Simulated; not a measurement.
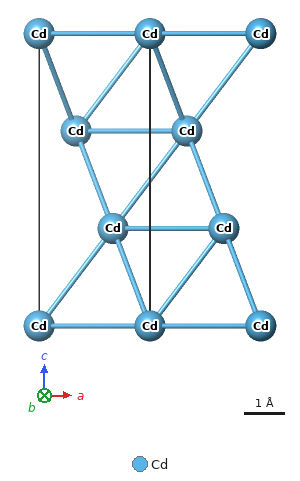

A scan of solid Cd (R-3m): the cell is strained in shear in the xz plane, with the atoms kept at their fractional coordinates. x, y and z are the Cartesian axes of the input. The picture shows the reference cell. A ball-and-stick model of the conventional cell (3 times the calculation's cell), repeated 2 × 2 × 1 with one cell outlined, seen along the b axis. Lengths and directions refer to the drawn axes.

Computed with DFT PBEsol, scalar-relativistic, plane waves, PAW. Set-up: plane-wave cutoff 420 eV; k-point mesh 18 × 18 × 18; occupations gaussian; smearing width 0.15 eV; no spin polarisation. Energies (free energies at the smearing named) are counted from the cell as listed in its source, which wasn't relaxed.

```
Cd
1.0
     1.60803    0.92840    2.44929
    -1.60803    0.92840    2.44929
     0.00000   -1.85679    2.44929
Cd
1
Direct
  0.00000 0.00000 0.00000
```

What energies does the calculation give (the strain: −0.100, −0.050, 0.000, 0.025, 0.075)?

Answer.
```csv
engineering shear strain,ΔE (meV/atom)
−0.100,7.68
−0.050,1.81
0.000,0.00
0.025,0.47
0.075,4.11
```

Of the computed points the lowest is at the strain 0.00, 0.00 meV/atom. At the ends of the scan the energy is 7.68 meV/atom (−0.10) and 4.11 meV/atom (0.075). The unrelaxed reference is under a pressure of −2.3 GPa. The distortion takes the space group from R-3m to P-1. At the strain −0.10 the cell of the drawing goes a 3.216 → 3.220 Å, b 3.216 → 3.217 Å, c 7.348 → 7.357 Å, α 90.0° → 87.1°, β 90.0° → 95.7°.

As a plot:

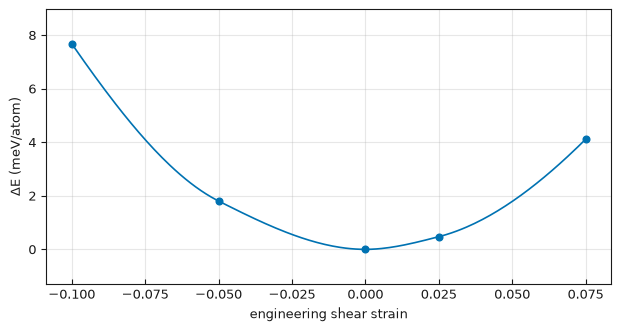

Timing: 5 of the runs behind this (PBEsol single point) took 8.3 to 41 s of wall time each (median 41 s), on one thread (processor not recorded). The program was a development build.
